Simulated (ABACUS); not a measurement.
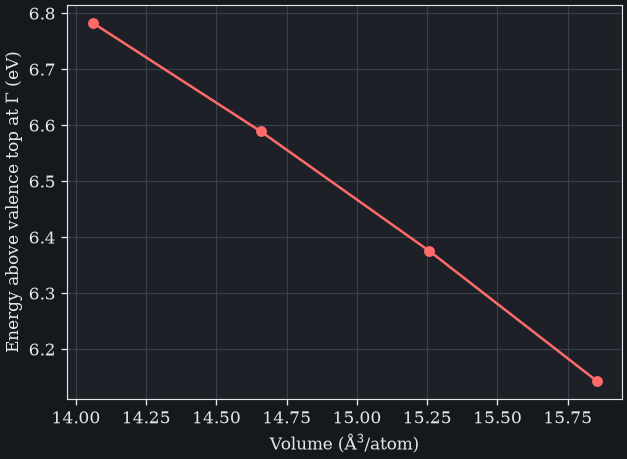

Lowest conduction level at Γ, counted from the valence-band top at Γ.

System: SiO₂, space group I-42d, 6 atoms in the primitive cell. The cell is scaled at fixed shape and fractional positions. At 15.26 Å³/atom, a = 4.987 Å, c = 7.360 Å (tetragonal axes). Level of theory: r2SCAN, SG15 ONCV 1.2 PBE, no spin polarisation, no spin-orbit coupling, 5×5×5 k mesh, 1320 eV cutoff; code ABACUS 3.10.1.

Q: How does this level move from 14.06 Å³/atom to 15.85 Å³/atom?

A: Γ falls by 0.64 eV.

Q: What is the deformation potential dE/d ln V?

A: A straight line against ln V has a slope of −5.3 eV at Γ.

The values:
| volume | Γ (eV) |
| --- | --- |
| 14.06 Å³/atom | 6.78 |
| 14.66 Å³/atom | 6.59 |
| 15.26 Å³/atom | 6.38 |
| 15.85 Å³/atom | 6.14 |

The potentials were made for another functional. LDA, GGA and most meta-GGA functionals understate gaps. The usual form of SiO2 is α-quartz.

Time and hardware: 4 timed runs behind this (r2SCAN equation of state; inputs of 6 atoms) needed 49 to 58 s of wall time each, on 4 MPI ranks of Intel Xeon 6975P-C (Granite Rapids). The hosts were shared, so the times are rough.
